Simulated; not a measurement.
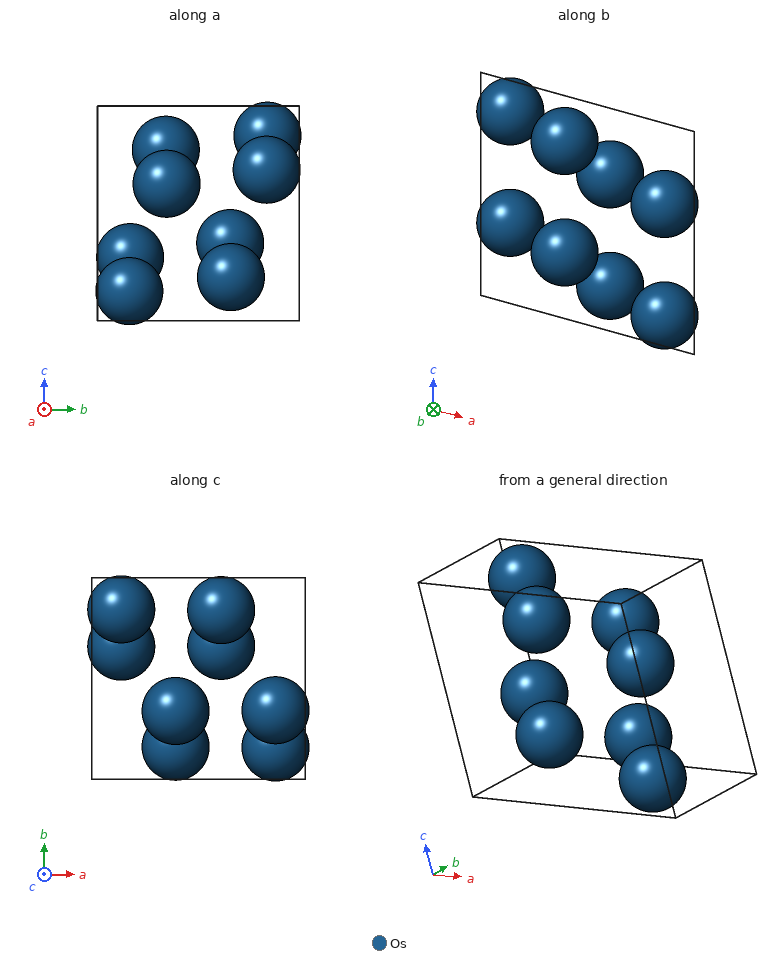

Drawn in the spheres-only manner and seen along the a axis, along the b axis, along the c axis and from a general direction. The wireframe shows the conventional unit cell.

The lattice constants are a = 5.09 Å, b = 4.63 Å, c = 5.12 Å, α = 90.00°, β = 105.50°, γ = 90.00°.

Q: How many atoms belong to the cell?

A: 8 (osmium), counting shared atoms by their share.

Q: Determine the space group.

A: P2_1/c (No. 14), with Os on 4e and Os on 4e.

Provenance: a structure listed in the Materials Project. This is the structure after a relaxation with DFT r2SCAN, scalar-relativistic, plane waves, PAW.

The r2SCAN cell relaxation behind this (8 atoms in its input) took 3.3 min of wall time on 4 threads (processor not recorded). The program was a development build.
